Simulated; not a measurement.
# Geometry relaxation of SnO2 (part 1 of 2)

- system: SnO2 (6 atoms in the cell)
- method: DFT PBE, scalar-relativistic, plane waves, PAW, no spin polarisation

The structure derives from a Materials Project entry. Figures and captions count atoms from 1; the log counts them from 0 in places.

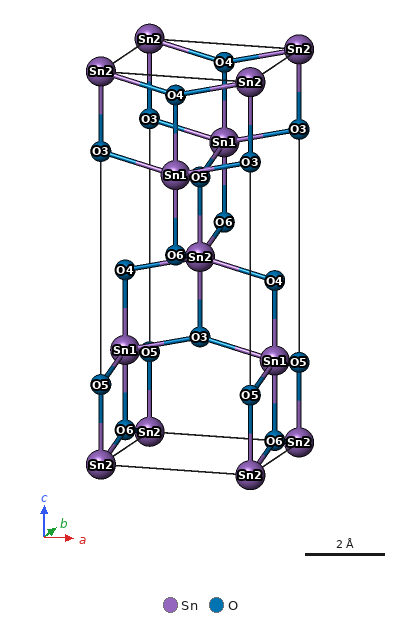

**Figure 1.** The input geometry (ball-and-stick view of the cell 2 times as large as that of the calculation, set on its symmetry axes, seen slightly off an axis; atoms are numbered from 1 in the order of the input).

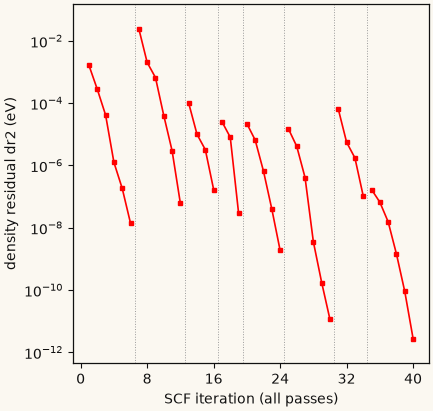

**Figure 2.** Convergence of the self-consistent field: density residual dr2 against the SCF iteration. The dotted lines part the SCF passes of the relaxation: geometry steps, rejected trials and re-solves on a re-selected basis. The 8 passes take 3 to 6 iterations each, 40 in all.

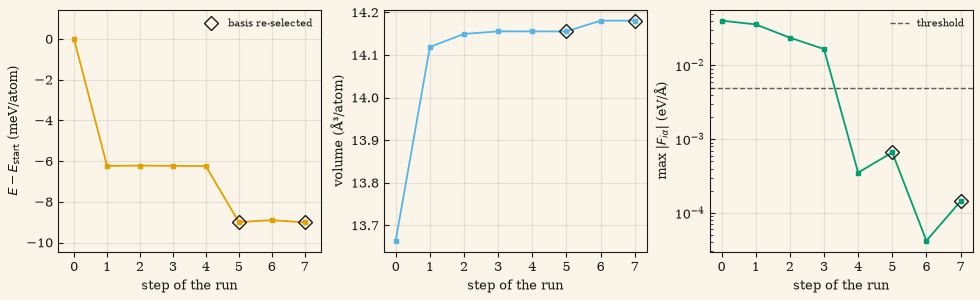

**Figure 3.** Progress of the relaxation, step by step (the first geometry is step 0 here and step 1 in the log).

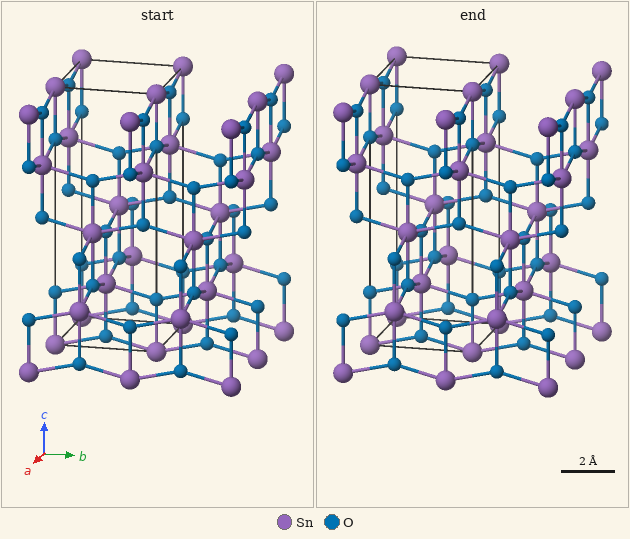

**Figure 4.** Before (left) and after (right) the relaxation, at one scale (ball-and-stick view of the cell 2 times as large as that of the calculation, set on its symmetry axes, repeated 2 × 2 × 1, seen slightly off an axis). After 5 geometry steps the energy has fallen by 8.9 meV per atom. Largest force component: 0.04 eV/Å at the start, 0.00014 eV/Å at the end. Pressure: 5.86 GPa at the start and 0.02 GPa at the end. The largest moves relative to the cell, 0.011 Å, are those of O3, O4, O5 and O6. Sn stays in place. The volume changes by +3.8 %, with a = b 4.000 → 4.052 Å (+1.3 %), c 10.247 → 10.363 Å (+1.1 %). Distances before and after: Sn1–O3 2.056 → 2.085 Å, Sn1–O4 2.085 → 2.097 Å. The space group stays I4_1/amd (No. 141). The energy change given includes the shifts at the re-selections in mid-walk, which come without any move. A last SCF at the same geometry on a re-selected plane-wave basis shifts the energy by −0.1 meV per atom. (Atoms are counted from 1 in the order of the input.)

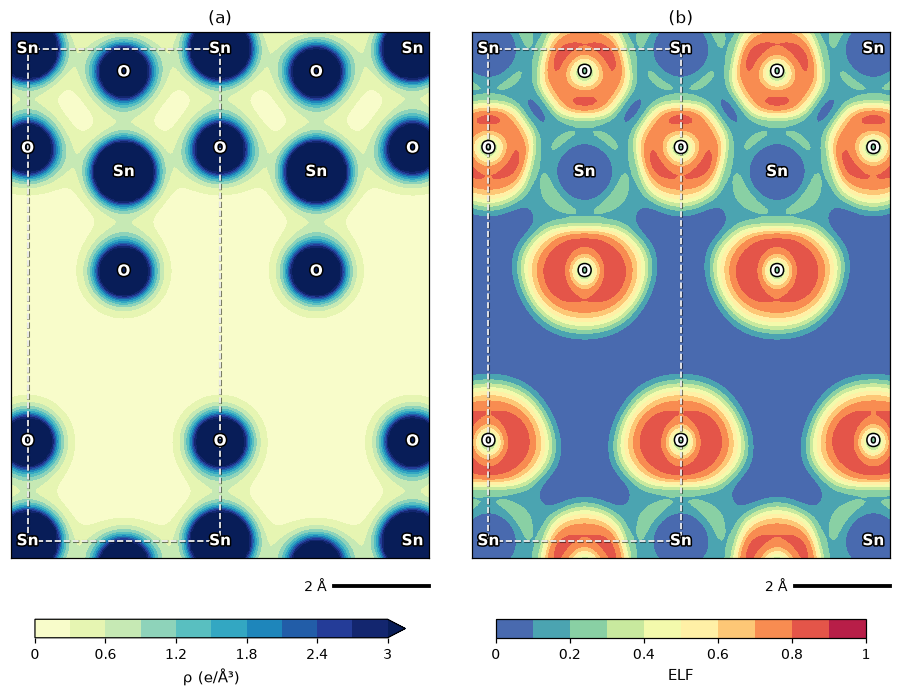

**Figure 5.** (a) valence electron density; (b) electron localisation function on the (100) plane of the conventional cell. Atoms in the plane: Sn and O. Sn–O (2.10 Å): the density is about 0.63 e/Å³ at the midpoint; the ELF is about 0.25 at the midpoint. Away from the nuclei the density in this plane falls to 0.01 e/Å³ at its lowest. In a PAW calculation such maps are meaningful between the atoms, not at the nuclei.

The input and output of the run follow.

## Input
```yaml
crystal:
  lattice:
    - [-2.0000686112, 2.0000686112, 5.1236788559]
    - [2.0000686112, -2.0000686112, 5.1236788559]
    - [2.0000686112, 2.0000686112, -5.1236788559]
  atoms:
    - { symbol: Sn, position: [0.75, 0.25, 0.5] }
    - { symbol: Sn, position: [0.0, 0.0, 0.0] }
    - { symbol: O, position: [0.79652259, 0.79652259, 0.0] }
    - { symbol: O, position: [0.95347741, 0.45347741, 0.5] }
    - { symbol: O, position: [0.20347741, 0.20347741, 0.0] }
    - { symbol: O, position: [0.54652259, 0.04652259, 0.5] }
basis:
  ecutwfc: 420
kpoints:
  mp_grid: { grid: [10, 10, 10] }
hamiltonian:
  xc: pbe
scf:
  occupations: { method: gaussian, width: 0.02 }
output:
  forces: true
  stress: true
  eigenvalues: true
  write_density: true
  write_potential: true
  elf: true
  volumetric_format: npy
relax:
  adjacent_minimum: "off"
  f_tol: 0.005
  max_steps: 80
  cell: { stress_tol: 0.05 }
```

Command:
```bash
dft run input.yaml --threads 2 --pin off --max-ram 5120MiB --backend cpu --events-out ev --progress --plain --runs-dir out
```

## What the program printed
```
Engine: dft, aarch64-unknown-linux-gnu
Pseudopotentials: kind: paw
Pseudopotential: Sn, paw, valence charge 14, recommended cutoff 420 eV (normal), Sn.paw
Pseudopotential: O, paw, valence charge 6, recommended cutoff 420 eV (normal), O.paw
Functional definition: PBE
  parameter kappa = 0.804
  parameter beta = 0.06672455060314922
  exchange = pbe_x(kappa = kappa, mu = beta*pi^2/3)
  correlation = pbe_c(beta = beta)
Crystal: 6 atoms, lattice volume = 81.984 Å³
Basis set: ecut = 420 eV, 1605 PW (Γ), exchange–correlation on 80×80×80 points (8 copies of the dense FFT grid, shifted against one another)
Bands: 32, of which v1, the nominal top of the filled ones, is band 26 counted from 1 (25 counted from 0)
Symmetry: 16 space group operations
Space group: I41/amd (ITA 141), of the structure as read, at distance tolerance 4.3e-5 Å
k-points: 102 of 1000
Non-local potential: Sn, projectors of the file, l = 0: 2, l = 1: 2, l = 2: 2, l = 3: 2
Non-local potential: O, projectors of the file, l = 0: 2, l = 1: 2, l = 2: 1
PAW form: soft (Blöchl's): semilocal exchange-correlation on the pseudo side does not see the compensation charge
PAW one-centre angular grid: Sn, 590 points (default); XC on 64 Gauss nodes
PAW one-centre angular grid: O, 110 points (default); XC on 64 Gauss nodes
Initial density: superposition of atomic densities (neutral atoms: chi_scale 0, normalization atom), corrected by the library's trained network
Initial wavefunctions: pseudopotential atomic-orbital guess
Functional: x = pbe(κ = 0.804, μ = 0.2195149727645171), c = pbe(β = 0.06672455060314922)
SCF iter   1: F=—  HF=-14317.573869 eV  |F-HF|=—  |Δ(HF+E_count)|=         —  Δρ=2.09e-3  dr2=1.63e-3  ethr=1.77e-3  ⟨swp⟩=6.4  Hψ=14486  notcnv=0  defer=7
preconditioner: auto → Resta (q_TF=auto, 2.529 Å⁻¹)  ε∞=3.3  [insulator: Δε(μ)=1.668 eV  Ē_g=19.299 eV  σ=0.020 eV  W_gap=1.00  n_scr=24 (ndim 8)  ℏωp=29.6 eV  f_vac=0.141  D(μ)=0.00/eV (n_scr^D=0)  ε∞_Penn≈3.3]
SCF iter   2: F=—  HF=-14317.575709 eV  |F-HF|=—  |Δ(HF+E_count)|=   1.84e-3  Δρ=9.58e-4  dr2=2.80e-4  ethr=3.13e-6  ⟨swp⟩=2.1  Hψ=7171  notcnv=0  defer=187
SCF iter   3: F=—  HF=-14317.576129 eV  |F-HF|=—  |Δ(HF+E_count)|=   4.20e-4  Δρ=3.18e-4  dr2=4.16e-5  ethr=5.39e-7  ⟨swp⟩=2.1  Hψ=4607  notcnv=0  defer=187
SCF iter   4: F=—  HF=-14317.576163 eV  |F-HF|=—  |Δ(HF+E_count)|=   3.40e-5  Δρ=5.05e-5  dr2=1.26e-6  ethr=8.01e-8  ⟨swp⟩=2.0  Hψ=4585  notcnv=0  defer=187
SCF iter   5: F=—  HF=-14317.576165 eV  |F-HF|=—  |Δ(HF+E_count)|=   2.57e-6  Δρ=1.63e-5  dr2=1.83e-7  ethr=2.42e-9  ⟨swp⟩=2.0  Hψ=5724  notcnv=0  defer=187
SCF iter   6: F=-14317.576165 eV  HF=-14317.576165 eV  |F-HF|=1.65e-8  |Δ(HF+E_count)|=   6.94e-8  Δρ=4.15e-6  dr2=1.39e-8  ethr=1.92e-10  ⟨swp⟩=13.6  Hψ=26018  notcnv=0
SCF 1 converged in 6 iterations: F = -14317.576165 eV  dr2 = 1.39e-8
  greatest PAW one-centre occupation: 0.996 electrons in one spin orbital (limit 2), on the Sn atom at site 1 (counted from 0), in its partial waves of l = 2
relax step   1: F+E_penalty+E_count = -14317.57616540 eV  Δ(F+E_penalty+E_count) = +0.000e0 eV  max|allowed force component| = 4.035e-2 eV/Å  Δτ_max = 0.0000 Å  P = +5.856 GPa  Ω = 81.984 Å³  (6 SCF iters, dr2 threshold 1.00e-7 eV, accepted)
Crystal: 6 atoms, lattice volume = 84.713 Å³
Basis set: ecut = 420 eV, 1661 PW (Γ), exchange–correlation on 80×80×80 points (8 copies of the dense FFT grid, shifted against one another)
Initial density: handed on by an earlier stage of this run
Initial wavefunctions: those handed on with the density
iter 1 solved again at ethr=4.72e-5 eV; its pass at ethr=3.10e-3 eV (dr2=2.45e-2 eV) is discarded
SCF iter   1: F=—  HF=-14317.620197 eV  |F-HF|=—  |Δ(HF+E_count)|=         —  Δρ=5.84e-3  dr2=2.44e-2  ethr=4.72e-5  ⟨swp⟩=2.3  Hψ=17382  notcnv=0
preconditioner: auto → Resta (q_TF=auto, 2.515 Å⁻¹)  ε∞=3.3  [insulator: Δε(μ)=1.314 eV  Ē_g=18.991 eV  σ=0.020 eV  W_gap=1.00  n_scr=32 (ndim 8)  ℏωp=29.1 eV  f_vac=0.154  D(μ)=0.00/eV (n_scr^D=0)  ε∞_Penn≈3.3]
SCF iter   2: F=—  HF=-14317.613676 eV  |F-HF|=—  |Δ(HF+E_count)|=   6.52e-3  Δρ=1.78e-3  dr2=2.04e-3  ethr=4.69e-5  ⟨swp⟩=2.0  Hψ=5038  notcnv=0
SCF iter   3: F=—  HF=-14317.613505 eV  |F-HF|=—  |Δ(HF+E_count)|=   1.72e-4  Δρ=8.61e-4  dr2=6.67e-4  ethr=3.92e-6  ⟨swp⟩=2.0  Hψ=5417  notcnv=0
SCF iter   4: F=—  HF=-14317.613549 eV  |F-HF|=—  |Δ(HF+E_count)|=   4.45e-5  Δρ=1.68e-4  dr2=4.01e-5  ethr=1.28e-6  ⟨swp⟩=2.8  Hψ=5152  notcnv=0
SCF iter   5: F=—  HF=-14317.613575 eV  |F-HF|=—  |Δ(HF+E_count)|=   2.59e-5  Δρ=6.03e-5  dr2=2.98e-6  ethr=7.71e-8  ⟨swp⟩=2.1  Hψ=5454  notcnv=0
SCF iter   6: F=-14317.613582 eV  HF=-14317.613582 eV  |F-HF|=1.73e-7  |Δ(HF+E_count)|=   6.42e-6  Δρ=8.96e-6  dr2=6.02e-8  ethr=1.15e-9  ⟨swp⟩=12.6  Hψ=26635  notcnv=0
SCF 2 converged in 6 iterations: F = -14317.613582 eV  dr2 = 6.02e-8
  greatest PAW one-centre occupation: 0.995 electrons in one spin orbital (limit 2), on the Sn atom at site 1 (counted from 0), in its partial waves of l = 2
relax step   2: F+E_penalty+E_count = -14317.61358185 eV  Δ(F+E_penalty+E_count) = -3.742e-2 eV  max|allowed force component| = 3.594e-2 eV/Å  Δτ_max = 0.0108 Å  P = +0.317 GPa  Ω = 84.713 Å³  energy of the carried Pulay correction = -1.287e-2 eV  (6 SCF iters, dr2 threshold 6.00e-7 eV, accepted)
Crystal: 6 atoms, lattice volume = 84.896 Å³
iter 1 solved again at ethr=2.13e-7 eV; its pass at ethr=3.10e-3 eV (dr2=1.11e-4 eV) is discarded
SCF iter   1: F=—  HF=-14317.613500 eV  |F-HF|=—  |Δ(HF+E_count)|=         —  Δρ=3.90e-4  dr2=1.00e-4  ethr=2.13e-7  ⟨swp⟩=2.8  Hψ=16594  notcnv=0
preconditioner: auto → Resta (q_TF=auto, 2.514 Å⁻¹)  ε∞=3.3  [insulator: Δε(μ)=1.325 eV  Ē_g=19.003 eV  σ=0.020 eV  W_gap=1.00  n_scr=32 (ndim 8)  ℏωp=29.1 eV  f_vac=0.149  D(μ)=0.00/eV (n_scr^D=0)  ε∞_Penn≈3.3]
SCF iter   2: F=—  HF=-14317.613475 eV  |F-HF|=—  |Δ(HF+E_count)|=   2.54e-5  Δρ=1.40e-4  dr2=1.00e-5  ethr=1.93e-7  ⟨swp⟩=2.0  Hψ=4445  notcnv=0
SCF iter   3: F=—  HF=-14317.613474 eV  |F-HF|=—  |Δ(HF+E_count)|=   6.84e-7  Δρ=6.57e-5  dr2=3.21e-6  ethr=1.93e-8  ⟨swp⟩=2.0  Hψ=5582  notcnv=0
SCF iter   4: F=-14317.613474 eV  HF=-14317.613474 eV  |F-HF|=1.47e-7  |Δ(HF+E_count)|=   3.94e-7  Δρ=1.13e-5  dr2=1.69e-7  ethr=1.15e-9  ⟨swp⟩=7.7  Hψ=23406  notcnv=0
SCF 3 converged in 4 iterations: F = -14317.613474 eV  dr2 = 1.69e-7
relax step   3: F+E_penalty+E_count = -14317.61347443 eV  Δ(F+E_penalty+E_count) = +1.074e-4 eV  max|allowed force component| = 2.374e-2 eV/Å  Δτ_max = 0.0002 Å  P = +0.007 GPa  Ω = 84.896 Å³  energy of the carried Pulay correction = -1.372e-2 eV  (4 SCF iters, dr2 threshold 6.00e-7 eV, accepted)
Crystal: 6 atoms, lattice volume = 84.933 Å³
iter 1 solved again at ethr=3.28e-8 eV; its pass at ethr=3.10e-3 eV (dr2=1.71e-5 eV) is discarded
SCF iter   1: F=—  HF=-14317.613564 eV  |F-HF|=—  |Δ(HF+E_count)|=         —  Δρ=2.82e-4  dr2=2.55e-5  ethr=3.28e-8  ⟨swp⟩=3.0  Hψ=18166  notcnv=0
preconditioner: auto → Resta (q_TF=auto, 2.514 Å⁻¹)  ε∞=3.3  [insulator: Δε(μ)=1.338 eV  Ē_g=19.004 eV  σ=0.020 eV  W_gap=1.00  n_scr=32 (ndim 8)  ℏωp=29.1 eV  f_vac=0.149  D(μ)=0.00/eV (n_scr^D=0)  ε∞_Penn≈3.3]
SCF iter   2: F=—  HF=-14317.613561 eV  |F-HF|=—  |Δ(HF+E_count)|=   2.77e-6  Δρ=1.52e-4  dr2=8.06e-6  ethr=3.28e-8  ⟨swp⟩=1.0  Hψ=3264  notcnv=0
SCF iter   3: F=-14317.613560 eV  HF=-14317.613560 eV  |F-HF|=2.25e-8  |Δ(HF+E_count)|=   1.34e-6  Δρ=8.23e-6  dr2=2.99e-8  ethr=6.64e-10  ⟨swp⟩=9.6  Hψ=25504  notcnv=0
SCF 4 converged in 3 iterations: F = -14317.613560 eV  dr2 = 2.99e-8
relax step   4: F+E_penalty+E_count = -14317.61356004 eV  Δ(F+E_penalty+E_count) = -8.561e-5 eV  max|allowed force component| = 1.665e-2 eV/Å  Δτ_max = 0.0012 Å  P = +0.046 GPa  Ω = 84.933 Å³  energy of the carried Pulay correction = -1.389e-2 eV  (3 SCF iters, dr2 threshold 3.45e-7 eV, accepted)
Crystal: 6 atoms, lattice volume = 84.932 Å³
Basis set: ecut = 420 eV, 1669 PW (Γ), exchange–correlation on 80×80×80 points (8 copies of the dense FFT grid, shifted against one another)
iter 1 solved again at ethr=4.78e-8 eV; its pass at ethr=3.10e-3 eV (dr2=2.49e-5 eV) is discarded
SCF iter   1: F=—  HF=-14317.613623 eV  |F-HF|=—  |Δ(HF+E_count)|=         —  Δρ=2.41e-4  dr2=2.20e-5  ethr=4.78e-8  ⟨swp⟩=2.4  Hψ=16488  notcnv=0
preconditioner: auto → Resta (q_TF=auto, 2.514 Å⁻¹)  ε∞=3.3  [insulator: Δε(μ)=1.335 eV  Ē_g=19.003 eV  σ=0.020 eV  W_gap=1.00  n_scr=32 (ndim 8)  ℏωp=29.1 eV  f_vac=0.149  D(μ)=0.00/eV (n_scr^D=0)  ε∞_Penn≈3.3]
SCF iter   2: F=—  HF=-14317.613622 eV  |F-HF|=—  |Δ(HF+E_count)|=   1.13e-6  Δρ=1.25e-4  dr2=6.54e-6  ethr=4.23e-8  ⟨swp⟩=1.9  Hψ=4404  notcnv=0
SCF iter   3: F=—  HF=-14317.613618 eV  |F-HF|=—  |Δ(HF+E_count)|=   3.71e-6  Δρ=3.14e-5  dr2=6.53e-7  ethr=1.26e-8  ⟨swp⟩=2.0  Hψ=4486  notcnv=0
SCF iter   4: F=—  HF=-14317.613618 eV  |F-HF|=—  |Δ(HF+E_count)|=   1.16e-7  Δρ=8.69e-6  dr2=3.99e-8  ethr=1.26e-9  ⟨swp⟩=2.0  Hψ=4622  notcnv=0
SCF iter   5: F=-14317.613618 eV  HF=-14317.613618 eV  |F-HF|=3.03e-9  |Δ(HF+E_count)|=   2.55e-8  Δρ=1.84e-6  dr2=1.88e-9  ethr=3.33e-11  ⟨swp⟩=8.2  Hψ=19527  notcnv=0
SCF 5 converged in 5 iterations: F = -14317.613618 eV  dr2 = 1.88e-9
relax step   5: F+E_penalty+E_count = -14317.61361811 eV  Δ(F+E_penalty+E_count) = -5.806e-5 eV  max|allowed force component| = 3.523e-4 eV/Å  Δτ_max = 0.0018 Å  P = -0.013 GPa  Ω = 84.932 Å³  energy of the carried Pulay correction = -1.388e-2 eV  (5 SCF iters, dr2 threshold 1.73e-8 eV, accepted)
Initial wavefunctions: pseudopotential atomic-orbital guess (no wavefunctions were taken with the density)
iter 1 solved again at ethr=6.05e-8 eV; its pass at ethr=3.10e-3 eV (dr2=3.14e-5 eV) is discarded
```
